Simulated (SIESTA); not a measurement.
## Mg2Ge: 7 runs along one coordinate

System: Mg2Ge (Fm-3m, 3 atoms in the cell).
Method: Kohn-Sham DFT of a periodic cell, PBEsol, PseudoDojo 0.4 standard, converted to PSML, no spin polarisation (SIESTA 5.4.2).

The 7 runs differ only in the geometry, by an even scaling of the cell at fixed fractional positions. The structure derives from an entry of the Crystallography Open Database.

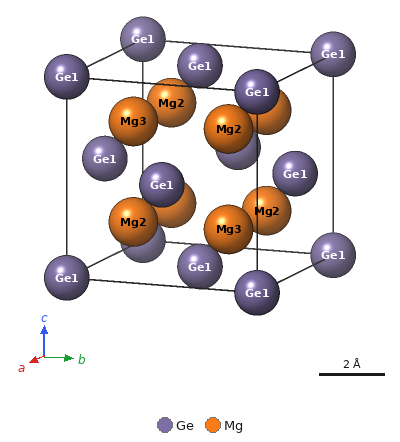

Figure 1. The structure of run 4 (spheres-only view of the cell 4 times as large as that of the calculation, set on its symmetry axes, seen slightly off an axis; atoms are numbered from 1 in the order of the input). An atom can appear more than once, as a periodic image.

### Input of run 4
```
SystemName                      Mg2Ge
SystemLabel                     Mg2Ge
NumberOfSpecies                 2
NumberOfAtoms                   3
%block ChemicalSpeciesLabel
  1  32 Ge
  2  12 Mg
%endblock ChemicalSpeciesLabel

LatticeConstant                 1.0 Ang
%block LatticeVectors
     0.0000000000     3.1890000000     3.1890000000
     3.1890000000     0.0000000000     3.1890000000
     3.1890000000     3.1890000000     0.0000000000
%endblock LatticeVectors
AtomicCoordinatesFormat         Fractional
%block AtomicCoordinatesAndAtomicSpecies
     0.0000000000     0.0000000000     0.0000000000  1  Ge
     0.7500000000     0.7500000000     0.7500000000  2  Mg
     0.2500000000     0.2500000000     0.2500000000  2  Mg
%endblock AtomicCoordinatesAndAtomicSpecies

%block kgrid.MonkhorstPack
    7   0   0  0.0
    0   7   0  0.0
    0   0   7  0.0
%endblock kgrid.MonkhorstPack
XC.Functional                   GGA
XC.Authors                      PBEsol
PAO.BasisSize                   DZP
PAO.EnergyShift                 0.003 Ry
Mesh.Cutoff                     800 Ry
OccupationFunction              FD
ElectronicTemperature           0.05 eV
MaxSCFIterations                120
SCF.MustConverge                false
SCF.Mixer.Method                Pulay
SCF.Mixer.Weight                0.25
SCF.Mixer.History               8
SCF.DM.Tolerance                5.0e-05
SCF.H.Tolerance                 1.0e-03 eV
WriteForces                     true
Charge.Mulliken                 end
Charge.Hirshfeld                end
Charge.Voronoi                  end
SaveRho                         true
SaveElectrostaticPotential      true
%block PAO.Basis
  Ge 4
  n=4 0 2
    5.960 0.000
  n=4 1 2
    8.130 0.000
  n=3 2 2
    3.189 0.000
  n=4 2 1
    8.130
  Mg 4
  n=2 0 2
    2.604 0.000
  n=3 0 2
    8.229 0.000
  n=2 1 2
    2.943 0.000
  n=3 1 1
    8.229
%endblock PAO.Basis
```

Command:
```bash
siesta Mg2Ge.fdf > Mg2Ge.out 2>&1
```

Run 6 has the same physical settings and fractional positions; its lattice vectors (Å) are:
```
   0.000000    3.230965    3.230965
   3.230965    0.000000    3.230965
   3.230965    3.230965    0.000000
```

### Results, with one run withheld

| run | volume per atom (Å³) | free energy per atom, from the lowest run given (meV) | pressure (GPa) | gap on the mesh (eV) |
| --- | --- | --- | --- | --- |
| 1 | 20.324 | 18.34 | 4.14 | 0.10 |
| 2 | 20.756 | 8.96 | 2.82 | 0.12 |
| 3 | 21.188 | 2.98 | 1.60 | 0.14 |
| 4 | 21.621 | 0.13 | 0.53 | 0.16 |
| 5 | 22.053 | 0.00 | −0.40 | 0.18 |
| 6 | 22.486 | ? | ? | ? |
| 7 | 22.918 | 6.82 | −2.09 | 0.22 |

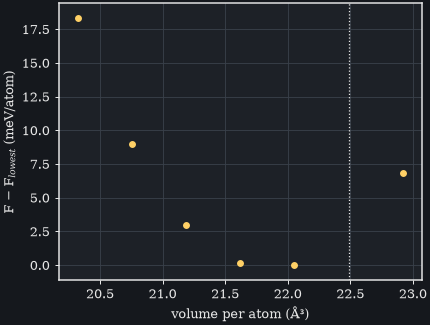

Figure 2. Free energy per atom of the runs given; the dotted line marks run 6.

Estimate the energy of run 6 from the others.

A cubic polynomial in V^(−2/3) (the Birch–Murnaghan form), fitted to the 6 runs given, misses them by at most 0.02 meV per atom. With x = V^(−2/3) − 0.12954 Å⁻², it reads F = 0.92185 + 1472.6 x + 4.5931e+05 x² + 1.4492e+06 x³ (meV per atom). At run 6 it gives 2.32 meV per atom, and the run itself gives 2.29. The slope of the fit gives a pressure −dF/dV of −1.28 GPa there, and the run prints −1.26 GPa. The fit has its minimum at 21.856 Å³ per atom, where V d²F/dV² gives 48.2 GPa: the bulk modulus at this level, since symmetry fixes the shape and the positions. The gap on the mesh goes, without turning, from 0.10 eV in run 1 to 0.22 eV in run 7; run 6 has 0.20 eV. These are gaps of this functional on this mesh, which can miss the band edges; they aren't the measured gap.

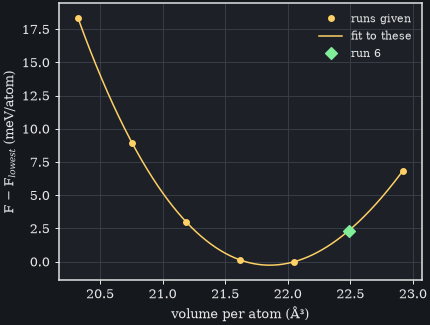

Figure 3. The fit and the withheld run.

### Some lines of the output (run 6)
```
[...]
outcell: Cell volume (Ang**3)        :     67.4570
stepf: Fermi-Dirac step function
siesta: Etot    =     -5653.825150
siesta: FreeEng =     -5653.825153
        iscf     Eharris(eV)        E_KS(eV)     FreeEng(eV)     dDmax    Ef(eV) dHmax(eV)
siesta: E_KS(eV) =            -5654.3853
siesta: E_KS - E_eggbox =     -5654.3853
siesta: Etot    =     -5654.385307
siesta: FreeEng =     -5654.386717
siesta:         Fermi =      -4.000497
siesta: Cell volume =         67.456980 Ang**3
    Orbital volume contribution        =           3.290446 eV
```

Notes: Points of doubt noted for this run: mulliken charges of long orbitals. With a small basis of atomic orbitals these values can differ much from converged plane-wave results.

Cost: 7 timed runs behind this (PBEsol single point; inputs of 3 atoms) needed 33 to 38 s of wall time each (median 37 s), on one thread of Arm Neoverse V2. Launch command of the longest: `siesta < Mg2Ge.fdf > Mg2Ge.out 2>&1`. The hosts were shared, so the times are rough.
